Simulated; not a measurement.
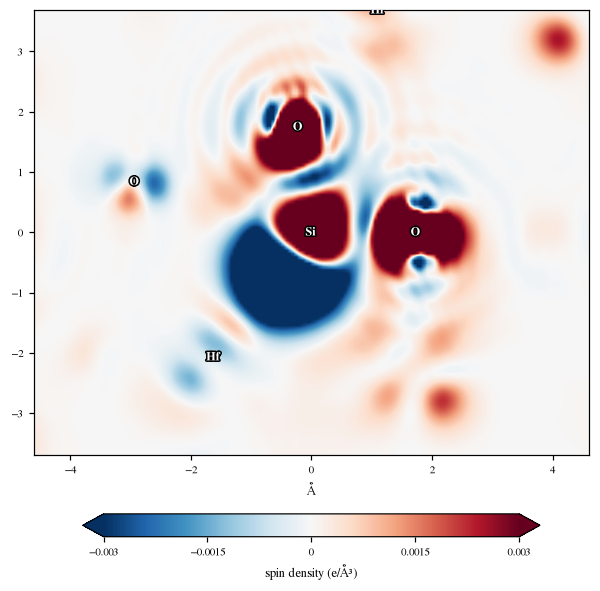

*Interstitial Si in HfO2 (48-site supercell, charge +1 at the neutral defect's positions). Spin density (up less down): a map on a plane through the defect site (centre) and two of its neighbours; periodic copies of the defect may show near the edges.*

Host space group P2_12_12; k mesh 2×2×2, Gaussian smearing of 0.05 eV; spin-polarised; the charge is compensated by a uniform background, with no correction for the cell's size. The whole host distorts in the relaxation (its database cell isn't a minimum at this level), so more than the defect changes. The Si atom has relaxed 1.3 Å away from where it was put; distances are from its end position. The host cell comes from a database of computed structures, not from a measurement. Periodic copies of the defect are only 8.7 Å apart, so its states may overlap. The defect started at one place with small seeded moments; other sites and spin states weren't tried.

Computed with an electronic-structure code, DFT PBE, scalar-relativistic, plane waves, PAW.

In a PAW calculation such maps are meaningful between the atoms, not at the nuclei.

### How large is the moment, and where does it sit?

The supercell carries 1.0 μB.
The unpaired spin is localised: about 90 % of it stands above the even share that like atoms far from the site hold, and about 70 % lies on the four atoms within 2.4 Å of the site, out of 49. The largest shares are on the Si atom at the site (40 %), one Hf atom 2.3 Å from the site (20 %) and two O atoms 1.8 Å from the site (10 % together).
Shares are sums over atomic cells sized by the Bader volumes, so neighbours' cells catch the tails of the central atom's orbitals, and their own moments can be near zero or opposite.

Run times: 3 timed runs behind this (inputs of 48 to 49 atoms) needed 12 s to 10 min of wall time each, on 4 threads of Intel Xeon Platinum 8488C (Sapphire Rapids). Launch command: `dft run input.yaml --threads 4 --pin off --max-ram 10240MiB --backend cpu --events-out ev --progress --plain --runs-dir out`. The machines were shared, so the times are rough. The program was a development build.
